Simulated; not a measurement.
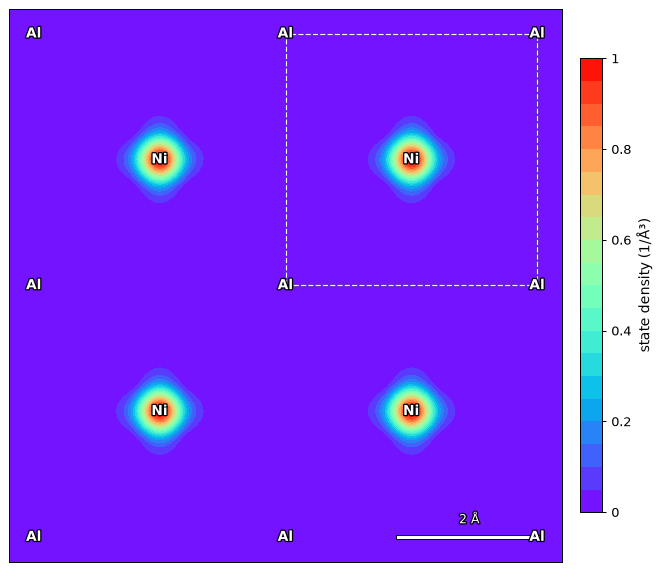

The picture shows: AlNi₃. Density of the Kohn–Sham states from 0.0 to +1.2 eV about the Fermi level (the empty states just over the Fermi level), scaled to one electron a cell: a map on the (100) plane of the conventional cell.

Space group Pm-3m; spin-polarised. Net moment 0.9 μB in the 4-atom cell of the calculation; not all magnetic orders were tried. r2SCAN tends to overestimate the moments of metals. The cell comes from a database of computed structures, not from a measurement.

All numbers below come from DFT r2SCAN, scalar-relativistic, plane waves, PAW.

In a PAW calculation such maps are meaningful between the atoms, not at the nuclei.

Question: Which atoms and orbitals make up these states?

Answer: Projected on a minimal set of atomic orbitals (Löwdin), they are Ni 3d (75 %) and Al 3p (15 %).
- In space (atomic cells sized by Bader volumes) the density divides as Ni about 95 % and Al little.
- It nearly vanishes midway along the shortest Ni–Ni contact.
- Its net spin polarisation is −22 % (up less down).
- Little of the density lies between the atoms' surroundings.

Cost of the run: 2.9 s on 2 threads of AMD EPYC 9R45 96-Core Processor (Zen 5) (shared host), peak memory 0.59 GiB.
